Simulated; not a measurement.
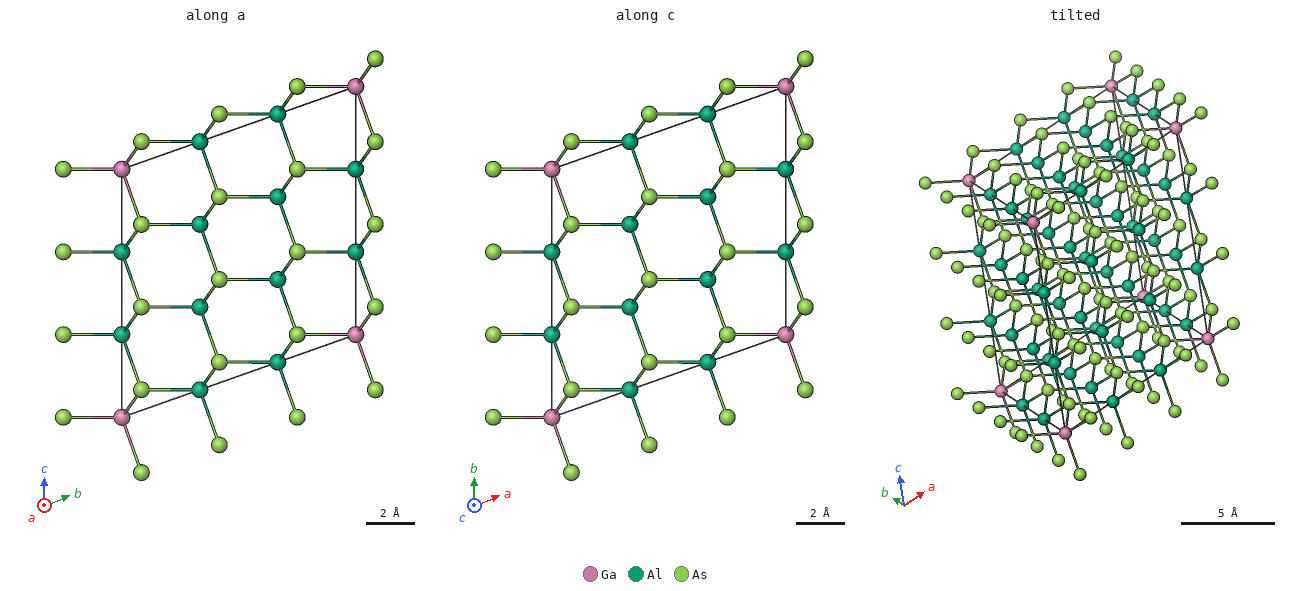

The image is a ball-and-stick drawing of a crystal, viewed along the a axis, along the c axis and slightly off an axis. The edges of the simulation cell are marked. Some neighbours outside the box are added.

The composition is Al₂₆GaAs₂₇.

**What surrounds each Al atom?**

Four As in a tetrahedral arrangement at about 2.5 Å.

**Describe the environment of the Ga atoms.**

Each Ga has four As in a tetrahedral arrangement at about 2.5 Å.

**Describe the bonded network.**

The bonds build a three-dimensional framework.

The structure comes from a structure as deposited in the Crystallography Open Database, repeated into a supercell with a point defect put in. The atoms were relaxed in a fixed cell with DFT, PBE, plane-wave PAW, scalar-relativistic, frozen cores.

Run time: the run behind this (54 atoms in its input) took 2.3 min of wall time on 4 threads of Intel Xeon Platinum 8259CL (Skylake/Cascade Lake), with a peak memory of 5.9 GiB. The host was shared with other jobs. The program was a development build.
